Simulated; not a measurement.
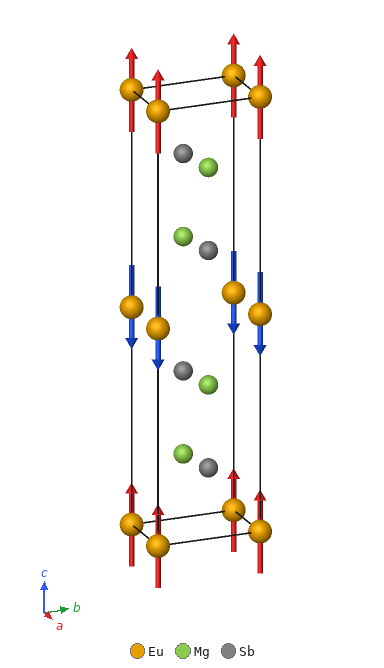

Shown here is a spheres-only view of the crystal, taken slightly off an axis. The simulation cell is drawn as a box. Arrows are the site magnetic moments above 0.25 μB; longer means larger, and red and blue are up and down (without spin-orbit coupling the axis itself is arbitrary).

This is the state reached for EuMg2Sb2. Level of theory and settings: DFT PBE, scalar-relativistic, plane waves, PAW, wavefunction cutoff 420 eV, the zone sampled with 8×8×2 points, Gaussian smearing of 0.05 eV, collinear spins.

### Read the magnetic state from the picture.

Antiferromagnetic (within this cell). Site moments: 1 Eu +6.9 μB and 1 Eu −6.9 μB. The net spin moment of the whole cell is 0.0 μB.

Source of the structure: a structure as deposited in the Crystallography Open Database. Earlier steps of the study, as a rule a relaxation of our own, may have changed the cell and positions, so they can lie some per cent off the listed ones. It was the input of a calculation with the program.

Time and hardware: the PBE single point behind this (10 atoms in its input) took 26 s on 4 threads of Arm Neoverse V2, with a peak memory of 1.3 GiB. The host was shared, so the time is rough. The program was a development build.
